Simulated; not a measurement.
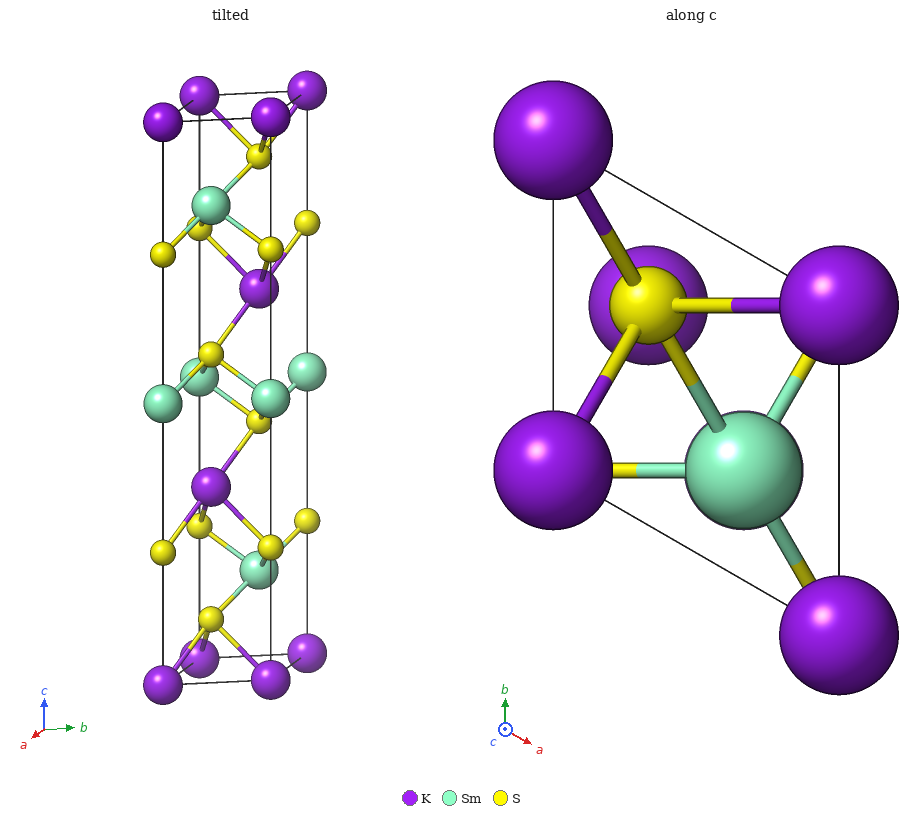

Structure drawing (ball-and-stick), viewed slightly off an axis and along the c axis. The conventional unit cell is outlined; an atom on or near a face, edge or corner is repeated at each equivalent position.

Cell constants: a = 4.117 Å, b = 4.117 Å, c = 21.888 Å, α = 90.00°, β = 90.00°, γ = 120.00°.

Determine the stoichiometry.

Answer. KSmS$_{2}$. The cell holds 3 K, 3 Sm, 6 S, counting shared atoms by their share.

What are the crystal system and the lattice centring?

Answer. Rhombohedral (trigonal R) lattice; the crystal system is trigonal.

Identify the structure type.

Answer. Α-NaFeO₂ type.

In how many dimensions do the bonds extend?

Answer. With all bonds counted the structure is a three-dimensional framework. Leaving out the bonds to K, what remains is SmS2 layers parallel to (001).

Provenance: a measured structure from the Crystallography Open Database. Earlier steps of the study may have refined or changed the cell and positions. It was set up as input for a calculation with the program.

The run behind this (4 atoms in its input) lasted 1.2 s of wall time on one thread (processor not recorded). The program was a development build.
